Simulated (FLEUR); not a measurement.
## Fe3Ge: 5 runs along one coordinate

System: Fe3Ge (4 atoms in the cell).
Method: Kohn-Sham DFT of a periodic cell, LDA, all-electron, spin-polarised (FLEUR MaX-R8.1 (later development tree)).

The 5 runs differ only in the geometry, by an even scaling of the cell at fixed fractional positions. The structure derives from a Materials Project entry.

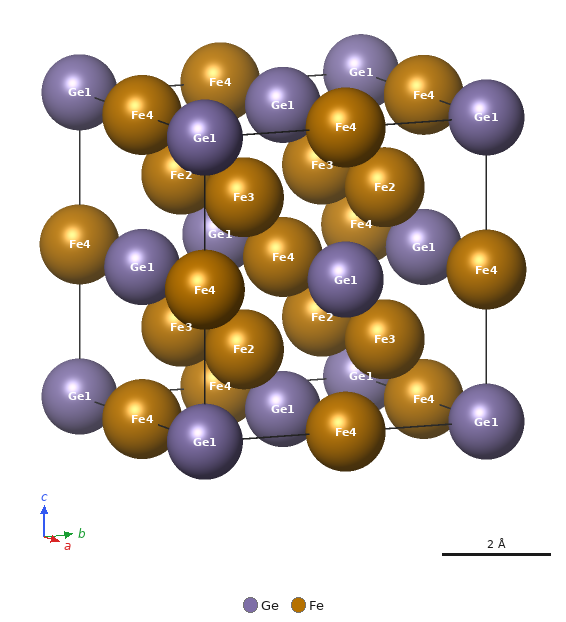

Figure 1. The structure of run 3 (spheres-only view of the cell 4 times as large as that of the calculation, set on its symmetry axes, seen slightly off an axis; atoms are numbered from 1 in the order of the input). An atom can appear more than once, as a periodic image.

### Input of run 3
```
<?xml version="1.0" encoding="UTF-8" standalone="no"?>
<fleurInput fleurInputVersion="0.39">
   <comment>
      Fe3Ge                                                                                               
   </comment>
   <calculationSetup>
      <cutoffs Kmax="4.64" Gmax="14.4" GmaxXC="14.4" numbands="0"/>
      <scfLoop itmax="60" minDistance="0.00001" maxIterBroyd="15" imix="Anderson" alpha="0.05" precondParam="0.0" spinf="2.0" sdNocoIR="T"/>
      <coreElectrons ctail="T" frcor="F" kcrel="0" coretail_lmax="0"/>
      <xcFunctional name="vwn" relativisticCorrections="F"/>
      <magnetism jspins="2"/>
      <soc l_soc="F" theta="0.0" phi="0.0" spav="F"/>
      <expertModes spex="0" secvar="F"/>
      <geometryOptimization l_f="F" forcealpha="1.0" forcemix="BFGS" epsdisp="0.00001" epsforce="0.00001"/>
      <ldaU l_linMix="F" mixParam="0.05" spinf="1.0"/>
   </calculationSetup>
   <cell>
      <bzIntegration valenceElectrons="70.0" mode="hist" fermiSmearingEnergy="0.00183747">
         <kPointListSelection listName="default-1"/>
         <!-- k-points included here -->
         <xi:include xmlns:xi="http://www.w3.org/2001/XInclude" href="kpts.xml"> </xi:include>
      </bzIntegration>
      <!-- symmetry operations included here -->
      <xi:include xmlns:xi="http://www.w3.org/2001/XInclude" href="sym.xml"> </xi:include>
      <bulkLattice scale="1.0000000000">
         <bravaisMatrix>
            <row-1>    0.0000000000000000     5.4340689104011517     5.4340689104011517</row-1>
            <row-2>    5.4340689104011517     0.0000000000000000     5.4340689104011517</row-2>
            <row-3>    5.4340689104011517     5.4340689104011517     0.0000000000000000</row-3>
         </bravaisMatrix>
      </bulkLattice>
   </cell>
   <atomSpecies>
      <species name="Germanium (Ge)" element="Ge" atomicNumber="32">
         <mtSphere radius="2.11" gridPoints="721" logIncrement="0.017"/>
         <atomicCutoffs lmax="9" lnonsphr="9"/>
         <electronConfig flipSpins="F">
            <coreConfig>(1s1/2) (2s1/2) (2p1/2) (2p3/2)</coreConfig>
            <valenceConfig>(3s1/2) (3p1/2) (3p3/2) (4s1/2) (3d3/2) (3d5/2) (4p1/2) (4p3/2)</valenceConfig>
            <stateOccupation state="(4p1/2)" spinUp="0.333333" spinDown="0.333333"/>
            <stateOccupation state="(4p3/2)" spinUp="0.666667" spinDown="0.666667"/>
         </electronConfig>
         <energyParameters s="4" p="4" d="3" f="4"/>
         <lo type="SCLO" l="0" n="3" eDeriv="0"/>
         <lo type="SCLO" l="1" n="3" eDeriv="0"/>
         <lo type="SCLO" l="1" n="3" eDeriv="1"/>
         <lo type="HELO" l="2" n="4" eDeriv="0"/>
         <lo type="HELO" l="2" n="4" eDeriv="1"/>
         <lo type="SCLO" l="3" n="4" eDeriv="2"/>
      </species>
      <species name="Iron (Fe) 3.000" element="Fe" atomicNumber="26">
         <mtSphere radius="2.11" gridPoints="721" logIncrement="0.017"/>
         <atomicCutoffs lmax="9" lnonsphr="9"/>
         <electronConfig flipSpins="F">
            <coreConfig>(1s1/2) (2s1/2) (2p1/2) (2p3/2)</coreConfig>
            <valenceConfig>(3s1/2) (3p1/2) (3p3/2) (4s1/2) (3d3/2) (3d5/2)</valenceConfig>
            <stateOccupation state="(3d3/2)" spinUp="1.5" spinDown="0.9"/>
            <stateOccupation state="(3d5/2)" spinUp="3.0" spinDown="0.6"/>
         </electronConfig>
         <energyParameters s="4" p="4" d="3" f="4"/>
         <lo type="SCLO" l="0" n="3" eDeriv="0"/>
         <lo type="SCLO" l="1" n="3" eDeriv="0"/>
         <lo type="SCLO" l="1" n="3" eDeriv="1"/>
         <lo type="SCLO" l="2" n="3" eDeriv="2"/>
         <lo type="SCLO" l="3" n="4" eDeriv="2"/>
      </species>
   </atomSpecies>
   <atomGroups>
      <atomGroup species="Germanium (Ge)">
         <relPos label="                   1">.0000000000 .0000000000 .0000000000</relPos>
         <force calculate="T" relaxXYZ="TTT"/>
      </atomGroup>
      <atomGroup species="Iron (Fe) 3.000">
         <relPos label="                   2">-1.000/4.000 -1.000/4.000 -1.000/4.000</relPos>
         <relPos label="                   3">1.000/4.000 1.000/4.000 1.000/4.000</relPos>
         <force calculate="T" relaxXYZ="TTT"/>
      </atomGroup>
      <atomGroup species="Iron (Fe) 3.000">
         <relPos label="                   4">1.000/2.000 1.000/2.000 1.000/2.000</relPos>
         <force calculate="T" relaxXYZ="TTT"/>
      </atomGroup>
   </atomGroups>
   <output dos="F" band="F" slice="F">
      <checks vchk="F" cdinf="F"/>
      <bandDOS minEnergy="-.5*Htr" maxEnergy="0.5*Htr" sigma="0.015" storeEVData="T"/>
      <vacuumDOS vacdos="F" integ="F" star="F" nstars="0" locx1="0.0" locy1="0.0" locx2="0.0" locy2="0.0" nstm="0" tworkf="0.0"/>
      <unfoldingBand unfoldBand="F" supercellX="1" supercellY="1" supercellZ="1"/>
      <plotting iplot="0" polar="F">
         <plot TwoD="T" vec1="  1.0  0.0  0.0" vec2="  0.0  1.0  0.0" vec3="  0.0  0.0  1.0" zero="  0.0  0.0  0.0" file="plot"/>
      </plotting>
      <chargeDensitySlicing numkpt="0" minEigenval="0.0" maxEigenval="0.0" nnne="0" pallst="F"/>
      <specialOutput eonly="F"/>
      <moessbauerParams electricFieldGradient="T" isomerShift="T" coreHyperfine="T" valenceHyperfine="T"/>
      <magneticCircularDichroism mcd="F" energyLo="-10.0" energyUp="0.0"/>
   </output>
  <!-- We include the file relax.xml here to enable relaxations (see documentation) -->
  <xi:include xmlns:xi="http://www.w3.org/2001/XInclude" href="relax.xml"> <xi:fallback/> </xi:include>
</fleurInput>
```

Command:
```bash
inpgen -f crystal.txt -profile fastHighL; fleur_MPI
```

Run 2 has the same physical settings and fractional positions; its lattice vectors (Å) are:
```
   0.000000    2.836721    2.836721
   2.836721    0.000000    2.836721
   2.836721    2.836721    0.000000
```

### Results, with one run withheld

| run | volume per atom (Å³) | free energy per atom, from the lowest run given (meV) |
| --- | --- | --- |
| 1 | 11.176 | 0.00 |
| 2 | 11.414 | ? |
| 3 | 11.889 | 63.06 |
| 4 | 12.365 | 127.02 |
| 5 | 12.602 | 162.58 |

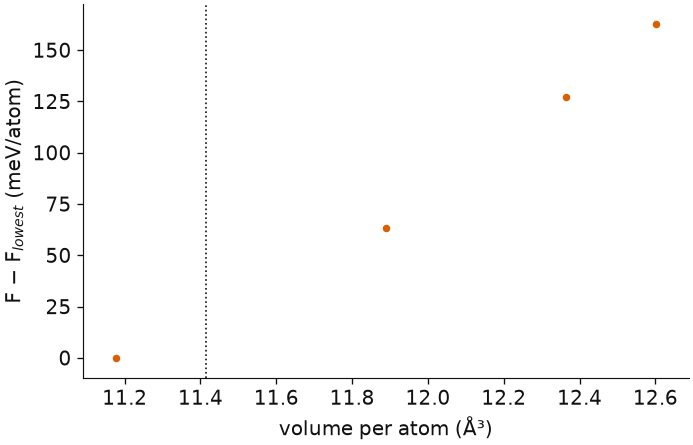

Figure 2. Free energy per atom of the runs given; the dotted line marks run 2.

Estimate the energy of run 2 from the others.

A quadratic polynomial in V^(−2/3) (the Birch–Murnaghan form), fitted to the 4 runs given, misses them by at most 0.54 meV per atom. With x = V^(−2/3) − 0.19092 Å⁻², it reads F = 75.185 − 11663 x + 3.75e+05 x² (meV per atom). At run 2 it gives 16.31 meV per atom, and the run itself gives 15.31. The fit has no minimum inside this range.

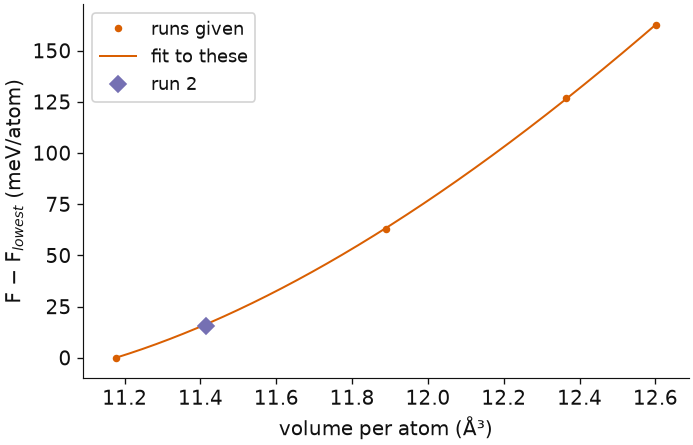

Figure 3. The fit and the withheld run.

### Output (run 2)
```
Welcome to FLEUR        (www.flapw.de)
      MaX-Release 8.1          (www.max-centre.eu)

 ========== k-point set info ==========
 Selected k-point list: default-1
 k-point list type: mesh
 8 x 8 x 8
 Number of k points: 29

 ------------Calculation Setup---------------------------
 Number of MPI-tasks      :            1
 Number of PE/node        :            1
 Number of OMP-threads    :            1
 Most efficient MPI parallelization for:
           1          29
 Additional eigenvalue parallelization possible
 Number of basis functions:          702
 Approximate size of matrices (H+S) per k-point:         0.007 GB
 --------------------------------------------------------

 Iteration:     1   Distance:      20.40240561 me/bohr^3

 Iteration:     2   Distance:      19.39335675 me/bohr^3

 Iteration:     3   Distance:      14.62261974 me/bohr^3

 Iteration:     4   Distance:       9.69018530 me/bohr^3

 Iteration:     5   Distance:       5.59966891 me/bohr^3

 Iteration:     6   Distance:       5.96924430 me/bohr^3

 Iteration:     7   Distance:       5.03593548 me/bohr^3

 Iteration:     8   Distance:       5.66360398 me/bohr^3

 Iteration:     9   Distance:       5.18146762 me/bohr^3

 Iteration:    10   Distance:       3.90253660 me/bohr^3

 Iteration:    11   Distance:       2.24907398 me/bohr^3

 Iteration:    12   Distance:       1.87697781 me/bohr^3

 Iteration:    13   Distance:       1.87646647 me/bohr^3

 Iteration:    14   Distance:       0.48680731 me/bohr^3

 Iteration:    15   Distance:       0.63608085 me/bohr^3

 Iteration:    16   Distance:       0.63478251 me/bohr^3

 Iteration:    17   Distance:       0.58636381 me/bohr^3

 Iteration:    18   Distance:       0.27577224 me/bohr^3

 Iteration:    19   Distance:       0.17682886 me/bohr^3

 Iteration:    20   Distance:       0.06478535 me/bohr^3

 Iteration:    21   Distance:       0.03863790 me/bohr^3

 Iteration:    22   Distance:       0.02024696 me/bohr^3

 Iteration:    23   Distance:       0.01842701 me/bohr^3

 Iteration:    24   Distance:       0.00845810 me/bohr^3

 Iteration:    25   Distance:       0.00288526 me/bohr^3

 Iteration:    26   Distance:       0.00266593 me/bohr^3

 Iteration:    27   Distance:       0.00108292 me/bohr^3

 Iteration:    28   Distance:       0.00026403 me/bohr^3

 Iteration:    29   Distance:       0.00021999 me/bohr^3

 Iteration:    30   Distance:       0.00017735 me/bohr^3

 Iteration:    31   Distance:       0.00016841 me/bohr^3

 Iteration:    32   Distance:       0.00004665 me/bohr^3

 Iteration:    33   Distance:       0.00002356 me/bohr^3

 Iteration:    34   Distance:       0.00001725 me/bohr^3

 Iteration:    35   Distance:       0.00000850 me/bohr^3

 ********************************************************************
 Run finished successfully
 Stop message:
   all done
 ********************************************************************
```

Timing: 5 timed runs behind this (LDA equation of state; inputs of 4 atoms) took 4.4 to 5.8 min of wall time each (median 4.8 min), on one thread of AMD EPYC 7R43 (Zen 3). The hosts were shared, so the times are rough.
